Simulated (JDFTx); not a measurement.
# In (I4/mmm) in JDFTx: convergence with rho ratio

Aim: find how far rho ratio must go before the results for In settle, at BLYP. This setting moves, with any that are tied to it; all else stays.

Everything below comes from runs of JDFTx 1.7.0 (patched build). Logs are shortened: lines on timing, memory, paths and dates and some standing lists are left out, and cuts for length are marked. The log counts tension as positive stress, the text compression.

### Step 1. The structure

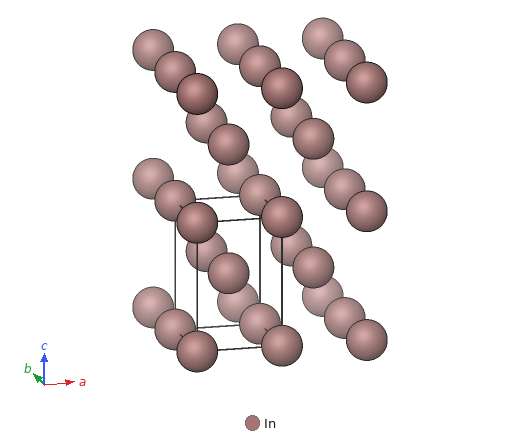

The structure, seen slightly off an axis (indium brown).

### Step 2. With rho ratio 4

Contents of In.in:

```
lattice \
   -3.0716931238     3.0716931238     3.0716931238 \
    3.0716931238    -3.0716931238     3.0716931238 \
    4.6746155145     4.6746155145    -4.6746155145
coords-type Lattice
ion In     0.0000000000     0.0000000000     0.0000000000 1

ion-species pseudo/In.upf
elec-cutoff 40
elec-ex-corr gga-x-b88 gga-c-lyp
kpoint-folding 11 11 11
elec-smearing Fermi 0.0018374661
elec-n-bands 12
electronic-SCF nIterations 100 energyDiffThreshold 1e-09
electronic-minimize nIterations 30 energyDiffThreshold 1e-7
forces-output-coords Cartesian

dump-name run.$VAR
dump End Ecomponents EigStats BandEigs Kpoints Forces Stress
```

Potentials or basis: SPMS-PBE-1.0.

Command:

```bash
> jdftx -c 1 -i In.in -o In.out
```

The program printed:

```text
*************** JDFTx 1.7.0 (patched build) ***************

Input parsed successfully to the following command list (including defaults):
[... the input with its defaults ...]

---------- Setting up symmetries ----------

Non-trivial transmission matrix:
[   1   0   0  ]
[   0   1   0  ]
[   1   1   1  ]
with reduced lattice vectors:
[      0.000000      6.143386      3.071693  ]
[      6.143386      0.000000      3.071693  ]
[      0.000000      0.000000     -4.674616  ]

Found 16 point-group symmetries of the bravais lattice
Found 16 space-group symmetries with basis
Applied RMS atom displacement 0 bohrs to make symmetries exact.

---------- Initializing the Grid ----------
R =
[     -3.07169      3.07169      3.07169  ]
[      3.07169     -3.07169      3.07169  ]
[      4.67462      4.67462     -4.67462  ]
unit cell volume = 176.426
G =
[ 3.08822e-17    1.02276   0.672054  ]
[    1.02276 3.08822e-17   0.672054  ]
[    1.02276    1.02276 1.81742e-17  ]
Minimum fftbox size, Smin = [  40  40  40  ]
Chosen fftbox size, S = [  40  40  40  ]

---------- Exchange Correlation functional ----------
Initialized LibXC exchange functional 'Becke 88'
Initialized LibXC correlation functional 'Lee, Yang & Parr'

---------- Setting up pseudopotentials ----------
Width of ionic core gaussian charges (only for fluid interactions / plotting) set to 0

Reading pseudopotential file 'pseudo/In.upf':
  'In' pseudopotential, 'PBE' functional
  Generated using ONCVPSP code by D. R. Hamann
  13 valence electrons, 3 orbitals, 6 projectors, 1001 radial grid points, with lMax = 2
    4D    l: 2   occupation: 10.0   eigenvalue: -0.684392
    5S    l: 0   occupation:  2.0   eigenvalue: -0.301765
    5P    l: 1   occupation:  1.0   eigenvalue: -0.092561
  Core radius for overlap checks: 2.43 bohrs.

Initialized 1 species with 1 total atoms.

Folded 1 k-points by 11x11x11 to 1331 k-points.

---------- Setting up k-points, bands, fillings ----------
Reduced to 126 k-points under symmetry.
Computing the number of bands and number of electrons
Calculating initial fillings.
nElectrons:  13.000000   nBands: 12   nStates: 126

----- Setting up reduced wavefunction bases (one per k-point) -----
average nbasis = 2131.410 , ideal nbasis = 2131.795

---------- Setting up ewald sum ----------
Optimum gaussian width for ewald sums = 2.220791 bohr.
Real space sum over 2197 unit cells with max indices [  6  6  6  ]
Reciprocal space sum over 2197 terms with max indices [  6  6  6  ]

---------- Allocating electronic variables ----------
Initializing wave functions:  linear combination of atomic orbitals
Note: number of bands (12) exceeds available atomic orbitals (9)
In pseudo-atom occupations:   s ( 2 )  p ( 1 )  d ( 10 )
	FillingsUpdate:  mu: +0.444401104  nElectrons: 13.000000
LCAOMinimize: Iter:   0  F: -53.1192667600927138  |grad|_K:  1.242e-04  alpha:  1.000e+00
	FillingsUpdate:  mu: +0.444795102  nElectrons: 13.000000
LCAOMinimize: Iter:   1  F: -53.1193817955842960  |grad|_K:  2.809e-06  alpha:  8.254e-01  linmin: -2.855e-02  cgtest:  2.680e-01
LCAOMinimize: Encountered beta<0, resetting CG.
	FillingsUpdate:  mu: +0.444797840  nElectrons: 13.000000
LCAOMinimize: Iter:   2  F: -53.1193818698991720  |grad|_K:  1.174e-07  alpha:  1.038e+00  linmin: -5.078e-03  cgtest:  1.426e-02
	FillingsUpdate:  mu: +0.444797511  nElectrons: 13.000000
LCAOMinimize: Iter:   3  F: -53.1193818700054905  |grad|_K:  4.712e-09  alpha:  8.441e-01  linmin: -8.273e-03  cgtest:  5.466e-02
LCAOMinimize: Encountered beta<0, resetting CG.
LCAOMinimize: Converged (|Delta F|<1.000000e-06 for 2 iters).

-------- Electronic minimization -----------
Will mix electronic density at each iteration.
	FillingsUpdate:  mu: +0.444797511  nElectrons: 13.000000
	FillingsUpdate:  mu: +0.435295032  nElectrons: 13.000000
SCF: Cycle:  0   F: -53.131806878923662   dF: -1.243e-02   |Residual|: 1.251e-02   |deigs|: 2.259e-01
	FillingsUpdate:  mu: +0.435217757  nElectrons: 13.000000
SCF: Cycle:  1   F: -53.131923753832567   dF: -1.169e-04   |Residual|: 6.174e-03   |deigs|: 7.184e-03
	FillingsUpdate:  mu: +0.435299276  nElectrons: 13.000000
SCF: Cycle:  2   F: -53.131938897812219   dF: -1.514e-05   |Residual|: 1.665e-03   |deigs|: 1.679e-03
	FillingsUpdate:  mu: +0.435456019  nElectrons: 13.000000
SCF: Cycle:  3   F: -53.131939650917452   dF: -7.531e-07   |Residual|: 1.585e-03   |deigs|: 9.562e-04
	FillingsUpdate:  mu: +0.435441369  nElectrons: 13.000000
SCF: Cycle:  4   F: -53.131940762575042   dF: -1.112e-06   |Residual|: 6.160e-04   |deigs|: 5.648e-04
	FillingsUpdate:  mu: +0.435438624  nElectrons: 13.000000
SCF: Cycle:  5   F: -53.131940979961108   dF: -2.174e-07   |Residual|: 1.624e-04   |deigs|: 2.455e-04
	FillingsUpdate:  mu: +0.435441765  nElectrons: 13.000000
SCF: Cycle:  6   F: -53.131940992634831   dF: -1.267e-08   |Residual|: 1.216e-04   |deigs|: 1.499e-04
	FillingsUpdate:  mu: +0.435441831  nElectrons: 13.000000
SCF: Cycle:  7   F: -53.131940999545293   dF: -6.910e-09   |Residual|: 3.336e-05   |deigs|: 3.406e-04
	FillingsUpdate:  mu: +0.435442216  nElectrons: 13.000000
SCF: Cycle:  8   F: -53.131941000589883   dF: -1.045e-09   |Residual|: 1.786e-05   |deigs|: 2.093e-04
	FillingsUpdate:  mu: +0.435442214  nElectrons: 13.000000
SCF: Cycle:  9   F: -53.131941000803955   dF: -2.141e-10   |Residual|: 1.627e-05   |deigs|: 1.377e-04
	FillingsUpdate:  mu: +0.435442188  nElectrons: 13.000000
SCF: Cycle: 10   F: -53.131941000909329   dF: -1.054e-10   |Residual|: 6.200e-06   |deigs|: 1.898e-04
SCF: Converged (|Delta E|<1.000000e-09 for 2 iters).

Setting wave functions to eigenvectors of Hamiltonian

# Stress tensor in Cartesian coordinates [Eh/a0^3]:
[ -0.000195504            0            0  ]
[            0 -0.000195504            0  ]
[            0            0 -0.000202773  ]

# Ionic positions in lattice coordinates:
ion In   0.000000000000000   0.000000000000000   0.000000000000000 1

# Forces in Cartesian coordinates:
force In  -0.000000000000000   0.000000000000000   0.000000000000000 1

# Energy components:
   Eewald =      -43.5099901313695341
       EH =       10.8045933134054337
     Eloc =      -31.6142629673692035
      Enl =      -12.8860343212363908
      Exc =      -17.2547433355772526
 Exc_core =        8.1372478808325415
       KE =       33.1913914748564665
-------------------------------------
     Etot =      -53.1317980864579269
       TS =        0.0001429144514053
-------------------------------------
        F =      -53.1319410009093289

IonicMinimize: Iter:   0  F: -53.131941000909329  |grad|_K:  0.000e+00
IonicMinimize: Converged (|grad|_K<1.000000e-04).

#--- Lowdin population analysis ---
# oxidation-state In +0.013

Dumping 'run.eigStats' ...
	eMin: -0.114479 at state 124 ( [ +0.454545 +0.454545 -0.454545 ] spin 0 )
	HOMO: +0.435136 at state 101 ( [ +0.181818 -0.272727 -0.454545 ] spin 0 )
	mu  : +0.435442
	LUMO: +0.436939 at state 111 ( [ +0.272727 -0.454545 -0.454545 ] spin 0 )
	eMax: +1.334849 at state 124 ( [ +0.454545 +0.454545 -0.454545 ] spin 0 )
	HOMO-LUMO gap: +0.001803
	Optical gap  : +0.002161 at state 101 ( [ +0.181818 -0.272727 -0.454545 ] spin 0 )
Done!
```

It took 1.7 min on 1 thread of Arm Neoverse V2, shared host; peak memory 0.16 GiB.

Results:

* Free energy: -1445.7938 eV
* Pressure: 5.8 GPa
* Band gap on the k mesh: none (metal or under the smearing width)

### Step 3. With rho ratio 5

Edit In.in of step 2 so:

```diff
@@ -8,3 +8,3 @@
 ion-species pseudo/In.upf
-elec-cutoff 40
+elec-cutoff 40 200
 elec-ex-corr gga-x-b88 gga-c-lyp
```

Potentials or basis: SPMS-PBE-1.0.

Command:

```bash
> jdftx -c 1 -i In.in -o In.out
```

It took 1.8 min on 1 thread of Arm Neoverse V2, shared host; peak memory 0.17 GiB.

The run converged. Its results:

```
Free energy            : -1445.7939 eV
Pressure               : 5.8 GPa
Band gap on the k mesh : none (metal or under the smearing width)
```

### Step 4. With rho ratio 6

Edit In.in of step 3 so:

```diff
@@ -8,3 +8,3 @@
 ion-species pseudo/In.upf
-elec-cutoff 40 200
+elec-cutoff 40 240
 elec-ex-corr gga-x-b88 gga-c-lyp
```

Command:

```bash
> jdftx -c 1 -i In.in -o In.out
```

Run time: 1.8 min. Hardware: 1 thread of Arm Neoverse V2, shared host; peak memory 0.17 GiB.

Results (log left out):

* Free energy: -1445.7939 eV
* Pressure: 5.8 GPa
* Band gap on the k mesh: none (metal or under the smearing width)

### Step 5. With rho ratio 8

Edit In.in of step 4 so:

```diff
@@ -8,3 +8,3 @@
 ion-species pseudo/In.upf
-elec-cutoff 40 240
+elec-cutoff 40 320
 elec-ex-corr gga-x-b88 gga-c-lyp
```

Command:

```bash
> jdftx -c 1 -i In.in -o In.out
```

Run time: 1.9 min. Hardware: 1 thread of Arm Neoverse V2, shared host; peak memory 0.17 GiB.

The run converged. Its results:

| Item | Value |
| --- | --- |
| Free energy | -1445.7939 eV |
| Pressure | 5.8 GPa |
| Band gap on the k mesh | none (metal or under the smearing width) |

### Step 6. With rho ratio 10

Edit In.in of step 5 so:

```diff
@@ -8,3 +8,3 @@
 ion-species pseudo/In.upf
-elec-cutoff 40 320
+elec-cutoff 40 400
 elec-ex-corr gga-x-b88 gga-c-lyp
```

Potentials or basis: SPMS-PBE-1.0.

Command:

```bash
> jdftx -c 1 -i In.in -o In.out
```

It took 1.9 min on 1 thread of Arm Neoverse V2, shared host; peak memory 0.18 GiB.

Results (log left out):

* Free energy: -1445.7939 eV
* Pressure: 5.8 GPa
* Band gap on the k mesh: none (metal or under the smearing width)

### Step 7. Summary

```csv
rho ratio,"energy less the tightest run, at zero smearing (meV/atom)",SCF cycles,CPU time (s),peak memory (GiB)
4,0.12,11,100,0.16
5,-0.02,11,110,0.17
6,-0.02,11,110,0.17
8,0.01,11,110,0.17
10,0.00,11,120,0.18
```

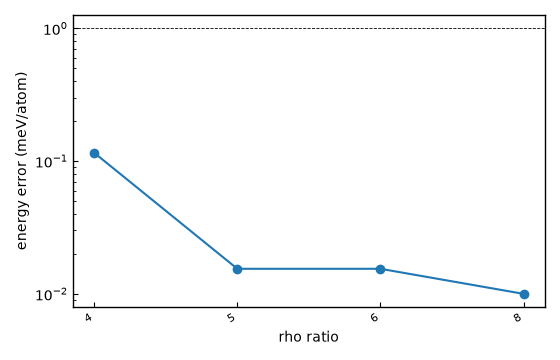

Size of the energy error against the tightest run, which is left out; errors under 0.01 meV/atom are drawn at 0.01, and the dashed line marks 1 meV/atom.

Against the tightest run, the energy stays within 1 meV/atom from 4 on. The tightest run that finished is the yardstick and may itself not be fully converged.

Caveats: the potentials were made for another functional, which shifts forces and pressure.
